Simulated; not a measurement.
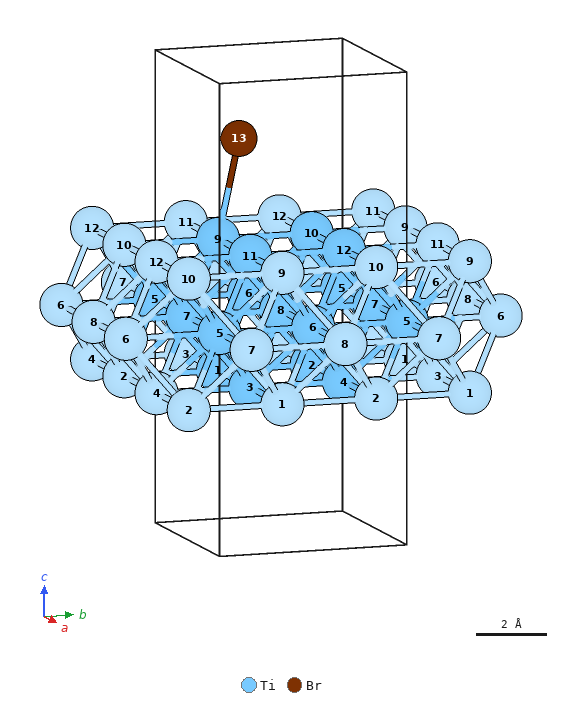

The input geometry (ball-and-stick view of the cell of the calculation, with the vacuum cut short, seen slightly off an axis; neighbours outside the cell are drawn fainter; atoms are numbered from 1 in the order of the input). An atom can appear more than once, as a periodic image. Near neighbours in the periodic cell (some may lie outside the picture): Ti has 8 Ti at 2.79 to 2.85 Å; Ti has 12 Ti at 2.79 to 2.85 Å; Ti has 1 Br at 3.07 Å and 8 Ti at 2.79 to 2.85 Å; Br has 1 Ti at 3.07 Å.

**Single-point calculation, with input and output: Ti12Br (part 1 of 2)**

The run: single-point calculation of Ti12Br (slab, 13 atoms in the cell). Method and program: DFT PBE+D3(BJ), scalar-relativistic, plane waves, PAW, PAW set soft_1, no spin polarisation.

The structure derives from an entry of the Crystallography Open Database. Figures and captions count atoms from 1; the log counts them from 0 in places.

Log:
```
Engine: dft, x86_64-unknown-linux-gnu
Pseudopotentials: kind: paw
Pseudopotential: Ti, paw, valence charge 12, recommended cutoff 420 eV (normal), [file]
Pseudopotential: Br, paw, valence charge 7, recommended cutoff 420 eV (normal), [file]
Functional definition: PBE
  parameter kappa = 0.804
  parameter beta = 0.06672455060314922
  exchange = pbe_x(kappa = kappa, mu = beta*pi^2/3)
  correlation = pbe_c(beta = beta)
Crystal: 13 atoms, lattice volume = 679.827 Å³
Basis set: ecut = 420 eV, 13321 PW (Γ), exchange–correlation on 80×80×288 points (8 copies of the dense FFT grid, shifted against one another)
Bands: 91, of which v1, the nominal top of the filled ones, is band 76 counted from 1 (75 counted from 0)
Symmetry: 2 space group operations
Space group: Cm (ITA 8), of the structure as read, at distance tolerance 8.8e-5 Å
k-points: 9 of 25 (time reversal used)
Non-local potential: Ti, projectors of the file, l = 0: 3, l = 1: 2, l = 2: 3, l = 3: 1
Non-local potential: Br, projectors of the file, l = 0: 2, l = 1: 2, l = 2: 2
PAW form: soft (Blöchl's): semilocal exchange-correlation on the pseudo side does not see the compensation charge
PAW one-centre angular grid: Ti, 590 points (default); XC on 64 Gauss nodes
PAW one-centre angular grid: Br, 110 points (default); XC on 64 Gauss nodes
Initial density: superposition of atomic densities (neutral atoms: chi_scale 0, normalization atom)
Initial wavefunctions: pseudopotential atomic-orbital guess
Functional: x = pbe(κ = 0.804, μ = 0.2195149727645171), c = pbe(β = 0.06672455060314922)
SCF iter   1: F=—  HF=-32795.274248 eV  |F-HF|=—  |Δ(HF+E_count)|=         —  Δρ=6.21e-2  dr2=1.91e2  ethr=3.10e-3  p=-0.000 e·Å  D=-6.44e-8 V/Å  ΔV_dip=0.00 eV  dr2_dipole=5.95e-1  V_vac-E_F(+/−)=8.19/8.19 eV  ⟨swp⟩=10.4  Hψ=4107  notcnv=0
efield: sawtooth ramp at fractional position 0.8361 (placed from the atoms, in the widest stretch of the axis that holds none; the zero of the levels goes with the place), width 0.0400; the density the first Hamiltonian is built on has a dipole p = -0.000 e·Å; the dipole correction subtracts the counter field D = -6.44e-8 V/Å, which shifts the + side's vacuum level by +0.00 eV against the − side's; the planar-averaged density in the ramp window peaks in size at 9.7e-7 e/Å³
preconditioner: auto → LDOS  [metal: Δε(μ)=0.002 eV  Ē_g=3.201 eV  σ=0.100 eV  W_gap=0.01  n_scr=102 (ndim 8)  ℏωp=10.6 eV  f_vac=0.549  D(μ)=17.45/eV (n_scr^D=102)  β→1.0]
SCF iter   2: F=—  HF=-32846.011516 eV  |F-HF|=—  |Δ(HF+E_count)|=    5.07e1  Δρ=1.21e-1  dr2=2.43e3  ethr=3.10e-3  p=-2.359 e·Å  D=-6.28e-1 V/Å  ΔV_dip=13.09 eV  dr2_dipole=1.75e3  V_vac-E_F(+/−)=8.62/-4.48 eV  ⟨swp⟩=21.2  Hψ=9698  notcnv=0  defer=47  recentre
SCF iter   3: F=—  HF=-32784.398908 eV  |F-HF|=—  |Δ(HF+E_count)|=    6.16e1  Δρ=3.55e-2  dr2=6.00e1  ethr=3.10e-3  p=-0.185 e·Å  D=-4.91e-2 V/Å  ΔV_dip=1.02 eV  dr2_dipole=2.27e-1  V_vac-E_F(+/−)=7.93/6.94 eV  ⟨swp⟩=16.3  Hψ=6234  notcnv=0  defer=30
SCF iter   4: F=—  HF=-32779.447841 eV  |F-HF|=—  |Δ(HF+E_count)|=    4.95e0  Δρ=1.32e-2  dr2=7.24e0  ethr=3.10e-3  p=0.201 e·Å  D=5.34e-2 V/Å  ΔV_dip=-1.11 eV  dr2_dipole=2.10e-1  V_vac-E_F(+/−)=7.00/8.08 eV  ⟨swp⟩=7.4  Hψ=2323  notcnv=0  defer=46
SCF iter   5: F=—  HF=-32778.872357 eV  |F-HF|=—  |Δ(HF+E_count)|=   5.75e-1  Δρ=8.19e-3  dr2=4.96e0  ethr=3.10e-3  p=-0.101 e·Å  D=-2.69e-2 V/Å  ΔV_dip=0.56 eV  dr2_dipole=1.76e0  V_vac-E_F(+/−)=6.62/6.05 eV  ⟨swp⟩=2.8  Hψ=1101  notcnv=0  defer=40
SCF iter   6: F=—  HF=-32778.819822 eV  |F-HF|=—  |Δ(HF+E_count)|=   5.25e-2  Δρ=6.28e-3  dr2=1.21e0  ethr=3.10e-3  p=-0.821 e·Å  D=-2.19e-1 V/Å  ΔV_dip=4.56 eV  dr2_dipole=9.51e-1  V_vac-E_F(+/−)=6.12/1.63 eV  ⟨swp⟩=2.4  Hψ=1103  notcnv=0  defer=40
SCF iter   7: F=—  HF=-32778.756051 eV  |F-HF|=—  |Δ(HF+E_count)|=   6.38e-2  Δρ=2.71e-3  dr2=3.50e-1  ethr=8.02e-4  p=-0.756 e·Å  D=-2.01e-1 V/Å  ΔV_dip=4.19 eV  dr2_dipole=3.90e-1  V_vac-E_F(+/−)=5.92/1.78 eV  ⟨swp⟩=3.0  Hψ=1157  notcnv=0  defer=44
SCF iter   8: F=—  HF=-32778.680389 eV  |F-HF|=—  |Δ(HF+E_count)|=   7.57e-2  Δρ=2.07e-3  dr2=1.72e-1  ethr=2.32e-4  p=-0.593 e·Å  D=-1.58e-1 V/Å  ΔV_dip=3.29 eV  dr2_dipole=1.66e-1  V_vac-E_F(+/−)=5.91/2.64 eV  ⟨swp⟩=2.1  Hψ=1116  notcnv=0  defer=40
SCF iter   9: F=—  HF=-32778.642679 eV  |F-HF|=—  |Δ(HF+E_count)|=   3.77e-2  Δρ=2.03e-3  dr2=1.76e-1  ethr=1.14e-4  p=-0.391 e·Å  D=-1.04e-1 V/Å  ΔV_dip=2.17 eV  dr2_dipole=1.99e-2  V_vac-E_F(+/−)=5.77/3.60 eV  ⟨swp⟩=3.0  Hψ=1220  notcnv=0  defer=44
SCF iter  10: F=—  HF=-32778.641936 eV  |F-HF|=—  |Δ(HF+E_count)|=   7.43e-4  Δρ=7.45e-4  dr2=4.43e-2  ethr=1.14e-4  p=-0.342 e·Å  D=-9.09e-2 V/Å  ΔV_dip=1.90 eV  dr2_dipole=8.83e-3  V_vac-E_F(+/−)=5.73/3.84 eV  ⟨swp⟩=2.3  Hψ=905  notcnv=0  defer=41
SCF iter  11: F=—  HF=-32778.645758 eV  |F-HF|=—  |Δ(HF+E_count)|=   3.82e-3  Δρ=4.06e-4  dr2=9.62e-3  ethr=2.93e-5  p=-0.328 e·Å  D=-8.74e-2 V/Å  ΔV_dip=1.82 eV  dr2_dipole=4.55e-3  V_vac-E_F(+/−)=5.74/3.92 eV  ⟨swp⟩=3.0  Hψ=1041  notcnv=0  defer=40
SCF iter  12: F=—  HF=-32778.646970 eV  |F-HF|=—  |Δ(HF+E_count)|=   1.21e-3  Δρ=1.81e-4  dr2=2.05e-3  ethr=6.37e-6  p=-0.322 e·Å  D=-8.58e-2 V/Å  ΔV_dip=1.79 eV  dr2_dipole=7.84e-4  V_vac-E_F(+/−)=5.73/3.94 eV  ⟨swp⟩=2.9  Hψ=1065  notcnv=0  defer=38
SCF iter  13: F=—  HF=-32778.647376 eV  |F-HF|=—  |Δ(HF+E_count)|=   4.07e-4  Δρ=9.46e-5  dr2=1.31e-4  ethr=1.36e-6  p=-0.319 e·Å  D=-8.49e-2 V/Å  ΔV_dip=1.77 eV  dr2_dipole=2.48e-5  V_vac-E_F(+/−)=5.73/3.96 eV  ⟨swp⟩=2.0  Hψ=1056  notcnv=0  defer=34
SCF iter  14: F=—  HF=-32778.647490 eV  |F-HF|=—  |Δ(HF+E_count)|=   1.14e-4  Δρ=2.70e-5  dr2=8.62e-6  ethr=8.68e-8  p=-0.317 e·Å  D=-8.45e-2 V/Å  ΔV_dip=1.76 eV  dr2_dipole=4.50e-7  V_vac-E_F(+/−)=5.73/3.97 eV  ⟨swp⟩=3.7  Hψ=1120  notcnv=0  defer=34
SCF iter  15: F=—  HF=-32778.647451 eV  |F-HF|=—  |Δ(HF+E_count)|=   3.89e-5  Δρ=2.09e-5  dr2=6.11e-6  ethr=5.71e-9  p=-0.317 e·Å  D=-8.45e-2 V/Å  ΔV_dip=1.76 eV  dr2_dipole=1.43e-7  V_vac-E_F(+/−)=5.73/3.97 eV  ⟨swp⟩=3.7  Hψ=1440  notcnv=0  defer=34
SCF iter  16: F=—  HF=-32778.647453 eV  |F-HF|=—  |Δ(HF+E_count)|=   1.51e-6  Δρ=9.05e-6  dr2=1.63e-6  ethr=4.05e-9  p=-0.317 e·Å  D=-8.45e-2 V/Å  ΔV_dip=1.76 eV  dr2_dipole=1.36e-7  V_vac-E_F(+/−)=5.73/3.97 eV  ⟨swp⟩=2.0  Hψ=1020  notcnv=0  defer=34
SCF iter  17: F=—  HF=-32778.647454 eV  |F-HF|=—  |Δ(HF+E_count)|=   1.21e-6  Δρ=5.79e-6  dr2=5.56e-7  ethr=1.08e-9  p=-0.317 e·Å  D=-8.45e-2 V/Å  ΔV_dip=1.76 eV  dr2_dipole=9.13e-9  V_vac-E_F(+/−)=5.73/3.97 eV  ⟨swp⟩=2.9  Hψ=1066  notcnv=0  defer=34
SCF iter  18: F=—  HF=-32778.647454 eV  |F-HF|=—  |Δ(HF+E_count)|=   1.73e-7  Δρ=3.50e-6  dr2=2.38e-7  ethr=3.68e-10  p=-0.317 e·Å  D=-8.45e-2 V/Å  ΔV_dip=1.76 eV  dr2_dipole=1.15e-8  V_vac-E_F(+/−)=5.73/3.97 eV  ⟨swp⟩=2.4  Hψ=1061  notcnv=0  defer=34
SCF iter  19: F=-32778.647454 eV  HF=-32778.647454 eV  |F-HF|=2.99e-8  |Δ(HF+E_count)|=   3.40e-8  Δρ=2.02e-6  dr2=6.60e-8  ethr=6.62e-11  p=-0.317 e·Å  D=-8.45e-2 V/Å  ΔV_dip=1.76 eV  dr2_dipole=7.34e-11  V_vac-E_F(+/−)=5.73/3.97 eV  ⟨swp⟩=35.9  Hψ=10077  notcnv=0
SCF 1 converged in 19 iterations: F = -32778.647454 eV  dr2 = 6.60e-8
  greatest PAW one-centre occupation: 0.999 electrons in one spin orbital (limit 2), on the Ti atom at site 4 (counted from 0), in its partial waves of l = 0
```

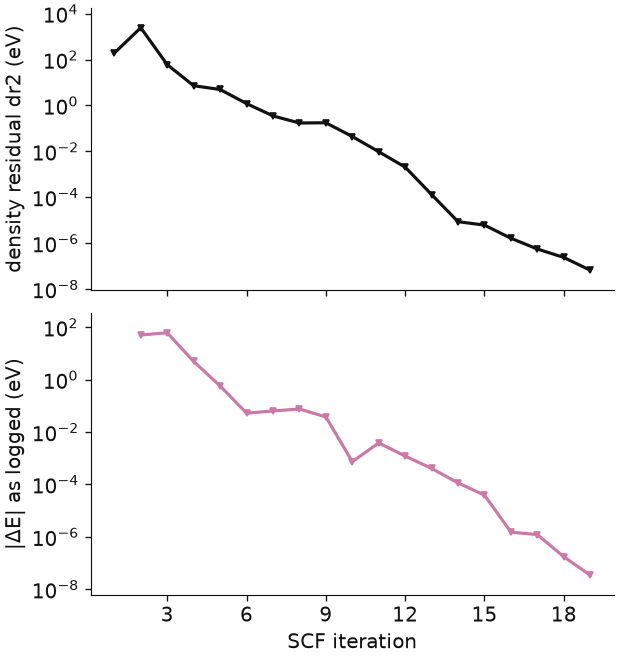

Convergence of the self-consistent field: density residual dr2 and size of the energy change against the SCF iteration. The residual comes down, with one marked jump up, by a factor of about 15, at step 2.

```
WARN: The output density's exchange-correlation potential varies sharply where the density is thin. Do not read a vacuum level from v_tot or v_xc, or from such a field of the output density. On a cell that repeats whose density bears no net charge and no dipole along the vacuum's axis use v_es (v_loc + v_h of the components); under efield.dipole_correction with no amplitude use v_es + v_field, which holds any external_charges[].barrier, or the levels of the report's work_function block, which leave it out; under a non-zero efield.amplitude the vacuum is tilted and has no level; on a cell that repeats and bears such a dipole with no correction it is tilted too, and efield.dipole_correction with no amplitude gives each side of its ramp a level where efield: is served; in a cell that repeats whose density bears a net charge (total_charge, or a fill off its count) it is curved and has none; of a slab under crystal.periodic whose density bears no net charge use v_es, which has a level on each side, short of where the two are joined; of another it falls or rises all the way out and has none; of a slab beside external_charges read slab_vacuum_level instead, which it has where they leave it neutral. The grid or the basis barely resolves most such structure, and the values can differ between equally converged runs; as a rule a tighter scf.convergence.dr2_threshold does not remove it. Where the density itself ripples (under the LDA too) a higher basis.ecutwfc lessens it. The files hold the spikes' plane waves up to the density's cutoff. Files: v_tot_of_output_density and the like, and their columns of v_z.tsv (output.write_potential); v_xc_of_output_density and the like, and their columns of v_comp_z.tsv (output.write_potential_components). Measured: with its Gaussian average of σ = 0.25 Å subtracted twice, the exchange-correlation potential is over 0.1 eV at 810 of the grid points where the equally averaged density (valence and model cores) is under 1e-3 e/Å³, and 0.536 eV at the most among them, at an averaged density of 9.8e-4 e/Å³. The input density's (outcome.potential() and, of a run that writes arrays, v_tot and v_xc) is over 0.1 eV, so measured, at 797 points of its own thin density, 0.536 eV at the most. See output.write_potential in the manual, Limitations
SCF converged after 19 iterations
Free energy (F): -32778.647454 eV
Harris-Foulkes:  -32778.647454 eV  (|F-HF|=2.99e-8)
Internal energy: -32778.503893 eV  (E = F + TS)
E sigma→0 (E₀):  -32778.575674 eV
Entropy (-TS):   -0.143561 eV (-11.043 meV/atom)
Fermi energy:    1.171560 eV
Dipole field:    D = -0.084476 V/Å  (p = -0.317372 e·Å, saw-weighted, corrected)
Work function:   Φ+ = 5.7330 eV   Φ− = 3.9715 eV
Levels:          The Fermi level and band energies are counted from a zero that moves with the ramp; work functions are not
--- Per-component energies (eV) ---
  E_band       = -3655.621095
  E_kinetic    = 3509.617711
  E_local      = -116929.992980  (includes V_loc(G=0)·N_el)
  E_nonlocal   = 784.488058
  E_hartree    = 56471.487696
  E_xc         = -1584.691158
  E_vxc        = -1845.968083  (∫ρ·V_xc dr)
  E_paw        = -14824.759243  (= ΣΔE_a)
  E_vpaw       = -2100.573278  (= ΣTr[D̂ρ^β])
  E_aug_tail   = -0.000896  (compensation charges beyond the density's cutoff)
  E_efield     = 0.013405  (sawtooth field / dipole correction)
  E_vefield    = -16.187231  (∫n·V_field dr)
  E_ewald      = 39800.377175
  E_disp       = -5.043663  (pairwise vdW)
  E_smearing   = -0.143561  (= −TS)
  E_closure    = 0.000000  (closes the sum)
  Σ components = -32778.647454   (vs F -32778.647454, Δ=0.00e0)
--- Forces (eV/Å), atoms counted from 1 ---
  atom   1  Ti    -0.00929520    -0.00929520     0.01576229
  atom   2  Ti    -0.00078641     0.01242049     0.01080478
  atom   3  Ti     0.01242049    -0.00078641     0.01080478
  atom   4  Ti     0.00096714     0.00096714     0.01564088
  atom   5  Ti    -0.02831121    -0.02831121    -0.07578649
  atom   6  Ti    -0.03339498     0.04024461    -0.02961391
  atom   7  Ti     0.04024461    -0.03339498    -0.02961391
  atom   8  Ti     0.03199669     0.03199669    -0.01476489
  atom   9  Ti     0.14194155     0.14194155     1.40912264
  atom  10  Ti    -0.02415788    -0.13599461     0.35509115
  atom  11  Ti    -0.13599461    -0.02415788     0.35509115
  atom  12  Ti     0.03240423     0.03240423    -0.05406632
  atom  13  Br    -0.02803244    -0.02803244    -1.96839996
  max |Σ_I F_I| component: 7.22e-5 eV/Å
--- Band table (eV; the first three rows and the last of 9) ---
```

Cost: the PBE+D3(BJ) single point behind this (13 atoms in its input) took 2.1 min of wall time on 2 threads of Intel Xeon at 2.5 GHz (Skylake/Cascade Lake), with a peak memory of 1.2 GiB. Command: `dft run input.yaml --threads 2 --pin off --max-ram 6144MiB --backend cpu --events-out ev --progress --plain --runs-dir out`. The host was shared with other jobs. The program was a development build.
